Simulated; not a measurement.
Run report: PtTe2, single-point calculation (part 3 of 3)

PtTe2 (P-3m1, 3 atoms in the cell); DFT r2SCAN+U, scalar-relativistic, plane waves, PAW, Ueff = 1 eV on Pt atom 3 d, spin-polarised; cutoff 500 eV, 6×6×4 k-mesh, Gaussian smearing of 0.05 eV, collinear spins. The structure derives from an entry of the Crystallography Open Database. It belongs to a series of runs on one base structure; here: random orbitals: random, high filling.

The program's output, continued:
```
--- Forces (eV/Å), atoms counted from 1 ---
  atom   1  Te     0.00000013     0.00000000     0.82433812
  atom   2  Te    -0.00000013    -0.00000000    -0.82433812
  atom   3  Pt     0.00000000     0.00000000     0.00000000
  max |Σ_I F_I| component: 0.00e0 eV/Å
--- Stress (GPa, compression-positive) ---
        6.050283       0.000003      -0.000002
        0.000003       6.050282      -0.000000
       -0.000002      -0.000000       6.211125
  P = ⅓ Tr σ = 6.1039 GPa (61.039 kbar)
--- Band table (eV; the first three rows and the last of 152) ---
  k-point 0 ↑: bands = ["-87.4780", "-41.1627", "-41.1627", "-41.0298", "-24.7280", "-24.7280", "-24.7093", "-24.7093", "-24.7088", "-24.7082", "-24.7082", "-24.7049", "-24.6958", "-24.6958", "-0.9665", "2.7765", "6.5526", "7.3425", "7.3425", "9.2961", "9.2961", "10.7110", "13.2096", "13.2096", "15.0258", "15.0258", "15.2903", "16.9505", "18.7599", "20.0799", "20.0799", "23.9179", "24.0340"]
  k-point 1 ↑: bands = ["-87.4780", "-41.1627", "-41.1627", "-41.0298", "-24.7253", "-24.7253", "-24.7105", "-24.7105", "-24.7100", "-24.7100", "-24.7082", "-24.7054", "-24.6956", "-24.6956", "-0.6923", "1.9149", "7.3825", "7.3825", "7.5897", "9.2763", "9.2763", "10.8917", "12.8627", "12.8627", "14.0242", "15.5975", "15.5975", "17.4214", "19.5091", "19.6702", "19.6702", "22.6833", "22.7932"]
  k-point 2 ↑: bands = ["-87.4780", "-41.1627", "-41.1627", "-41.0298", "-24.7208", "-24.7208", "-24.7144", "-24.7144", "-24.7108", "-24.7108", "-24.7072", "-24.7064", "-24.6953", "-24.6953", "-0.2266", "1.0298", "7.4237", "7.4237", "8.5532", "9.2578", "9.2578", "11.5275", "12.4172", "12.5949", "12.5949", "16.1961", "16.1961", "18.2853", "19.1460", "19.1460", "20.1386", "21.3034", "21.6335"]
  k-point 75 ↓: bands = ["-87.4780", "-41.1667", "-41.1638", "-41.0295", "-24.7224", "-24.7224", "-24.7183", "-24.7105", "-24.7101", "-24.7060", "-24.7040", "-24.6990", "-24.6975", "-24.6961", "1.1748", "1.6595", "6.0221", "7.8266", "7.8624", "8.8211", "9.5308", "9.6461", "10.0955", "11.0357", "13.0285", "14.4861", "15.3891", "18.4244", "18.5470", "20.6358", "22.7239", "23.7097", "25.8533"]
Occupation matrices written to [file]
--- Löwdin populations: 3 sites ---
  site symbol       q [e]    m [muB]
     0     Te     15.9671    -0.0000
     1     Te     15.9671    -0.0000
     2     Pt     17.7994    -0.0000
  spilling = 0.005329 (of n_electrons = 50.000000)
--- Occupation matrices: 1 shell (run DFT+U table (all-electron-ortho-atomic); ε = 4.69e-4) ---
  Pt2 d_5D: site group D3d (-3m)
  Pt2 d_5D up     Tr n = 4.4833  λ = 0.777 0.777 0.975 0.977 0.977  [2× yz 0.30 Eg(1.00) | z2 1.00 A1g(1.00) | 2× x2-y2 0.30 Eg(1.00)]
  Pt2 d_5D dn     Tr n = 4.4833  λ = 0.777 0.777 0.975 0.977 0.977  [2× xz 0.30 Eg(1.00) | z2 1.00 A1g(1.00) | 2× xy 0.30 Eg(1.00)]
  specified occupation → Pt2 d_5D up: matrix, ‖Δ‖_F = 0.2730, Tr Δ = +0.3667, displaced = 0.2024, d_λ = 0.2730; orbital distance = 0.0000
  specified occupation → Pt2 d_5D dn: matrix, ‖Δ‖_F = 1.7254, Tr Δ = -3.4333, displaced = 1.7167, d_λ = 1.7247; orbital distance = 0.7162
  Tr n, λ and their labels are of the run-group-symmetrised matrices; stabiliser: 24 of 24 elements of G0×{1,Θ} (closed), max defect 7.5e-7 at τ = 1.0e-4
```

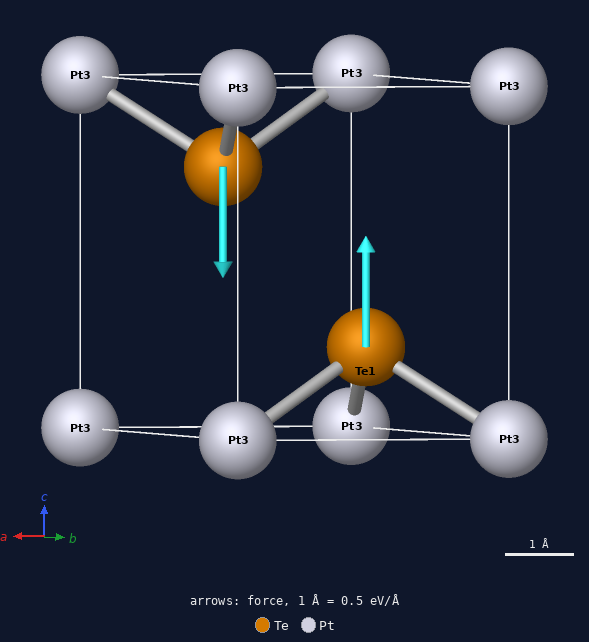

*Forces on the atoms as teal arrows (ball-and-stick view of the cell of the calculation, seen at an oblique angle; atoms are numbered from 1 in the order of the input).*

The largest act on Te1, Te2 (0.82 eV/Å). The geometry is not a stationary point of this energy.

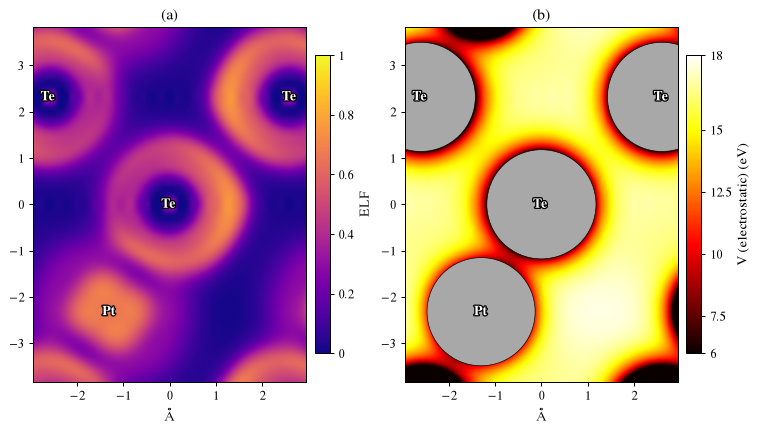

*(a) electron localisation function; (b) electrostatic potential energy of an electron on the (110) plane of the conventional cell. Grey discs, where drawn, cover atomic cores.*

The plane passes through Te and Pt nuclei. Te–Pt (2.66 Å): the ELF is about 0.55 at the midpoint. The strong features right at Pt lie inside the PAW spheres (semicore, d or f shells) and say nothing about bonding. Outside the cores the potential energy rises away from the atoms and is highest about 2.6 Å from the nearest atoms; outside the discs it spans about 11 eV, and its zero is arbitrary. The plotted fields are those of the smooth pseudo-waves, so they aren't physical inside the PAW spheres.

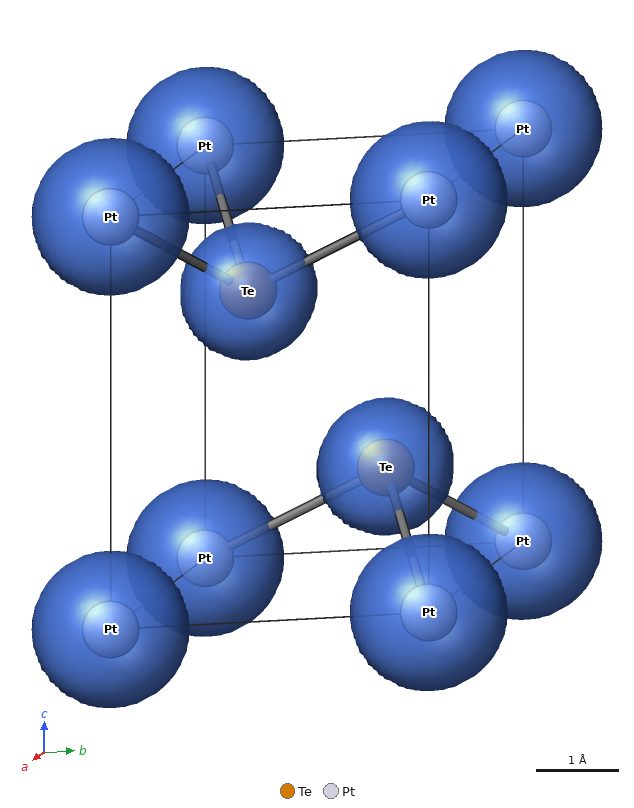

*Isosurface of the valence charge density (pseudo) at 1 e/Å³ (blue), seen slightly off an axis. Sticks mark near contacts. The outline is the cell set on symmetry axes.*

At this value the density breaks into separate islands; it holds about 70 % of the electrons treated as valence (semicore included). It is pinched off along the Te–Pt (2.66 Å) contacts. On the grid the lowest density along these lines, outside the cores, is 0.52 e/Å³ (Te–Pt, 2.66 Å).

The run was set up as follows.

Input file:
```yaml
crystal:
  lattice:
    - [4.01799945, 0.0, 0.0]
    - [-2.00899973, 3.4796896, 0.0]
    - [0.0, 0.0, 5.21199933]
  atoms:
    - { symbol: Te, position: [0.3333333333, 0.6666666667, 0.25] }
    - { symbol: Te, position: [0.6666666667, 0.3333333333, 0.75] }
    - { symbol: Pt, position: [0.0, 0.0, 0.0], spin: 4.0 }
basis:
  ecutwfc: 500
  ecutrho_ratio: 4
kpoints:
  mp_grid: { grid: [6, 6, 4] }
hamiltonian:
  xc: r2scan
  hubbard:
    sites:
      - { site: 2, l: d, u_eff: 1.0, starting_ns: [{ spin: up, occupation_matrix: s2up }, { spin: down, occupation_matrix: s2down }] }
    occupation_matrices:
      s2up:
        matrix:
          - [0.97, 0.0, 0.0, 0.0, 0.0]
          - [0.0, 0.97, 0.0, 0.0, 0.0]
          - [0.0, 0.0, 0.97, 0.0, 0.0]
          - [0.0, 0.0, 0.0, 0.97, 0.0]
          - [0.0, 0.0, 0.0, 0.0, 0.97]
      s2down:
        matrix:
          - [0.02607, 0.03262, 0.02883, -0.03642, -0.05007]
          - [0.03262, 0.19536, 0.15497, -0.19575, -0.26915]
          - [0.02883, 0.15497, 0.15695, -0.17299, -0.23786]
          - [-0.03642, -0.19575, -0.17299, 0.23851, 0.30045]
          - [-0.05007, -0.26915, -0.23786, 0.30045, 0.43312]
    ns_hold: { iters: 12 }
scf:
  occupations: { method: gaussian, width: 0.05 }
  lower_state_search: "off"
  max_iter: 150
output:
  forces: true
  stress: true
  eigenvalues: true
  populations: true
  hubbard: { sites: [{ site: 2, l: d }] }
  write_density: true
  write_potential: true
  elf: true
  volumetric_format: npy
magnetization:
  spin_polarized: true
```

Launch command:
```bash
dft run input.yaml --threads 4 --pin off --max-ram 6144MiB --backend cpu --events-out ev --progress --plain --runs-dir out
```

Summary:

- outcome: converged
- space group (tolerance 0.01 Å): P-3m1 (164)
- electrons treated: 50
- free energy: −26527.2169 eV
- Fermi energy: 13.907 eV
- gap on the k-point mesh: none (metallic)
- net moment of the cell: 0.00 μB
- integrated absolute moment: 0.00 μB
- pressure: 6.10 GPa
- largest force (length of the vector): 0.824 eV/Å
- hardware: 4 threads of Intel Xeon @ 2.60GHz (Ice Lake), 24 GiB of memory available, shared host
- wall time: 30 s (CPU time 1.8 min)
- peak memory: 0.95 GiB

Remarks:

Warnings of the run: starting moments were lost or changed; the typed occupations were not kept; no lower state was ruled out; the occupation matrices lower the symmetry. Spin–orbit coupling is left out, which matters for Pt. The cell is under a pressure of 6.1 GPa at this level, so it is not at its volume of zero pressure.
